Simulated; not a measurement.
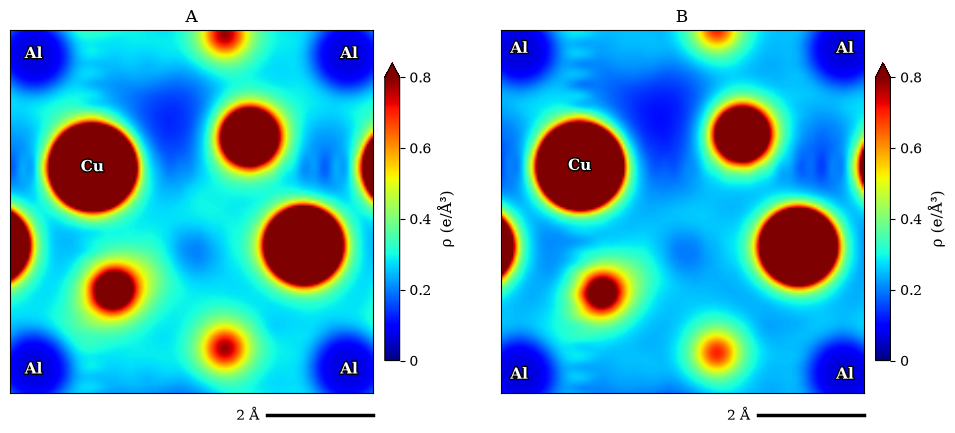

AlCu₄. The valence electron density of two cells that differ in size, on the (100) plane of each (indices in the axes of the calculation cell), at one length scale and on one colour scale; one has 10.6 and the other 11.7 Å³ an atom.

Space group P2₁3; a cell that goes back to a database of computed crystals (as listed there, or changed since), not necessarily the ambient phase; computed without spin polarisation.

These are results of DFT PBEsol, scalar-relativistic, plane waves, PAW, not measurements.

Core electrons are frozen (PAW), and the valence fields are smoothed inside the atomic spheres.

**Which panel shows the smaller cell, and what does the compression change?**

Panel A is the smaller cell, by 9 % in volume. From the larger cell to the smaller, one Al–Cu contact goes from 2.49 to 2.41 Å, and the density at its midpoint from 0.3 to 0.34 e/Å³; the pressure goes from 4.8 to 26 GPa.

Run times: of two timed runs behind this (PBEsol relaxation; inputs of 20 atoms), the shorter took 47 s of wall time and the longer 79 s, on 4 threads of virtual AMD Turin (Zen 5). The hosts were shared, so the times are rough. The program was a development build.
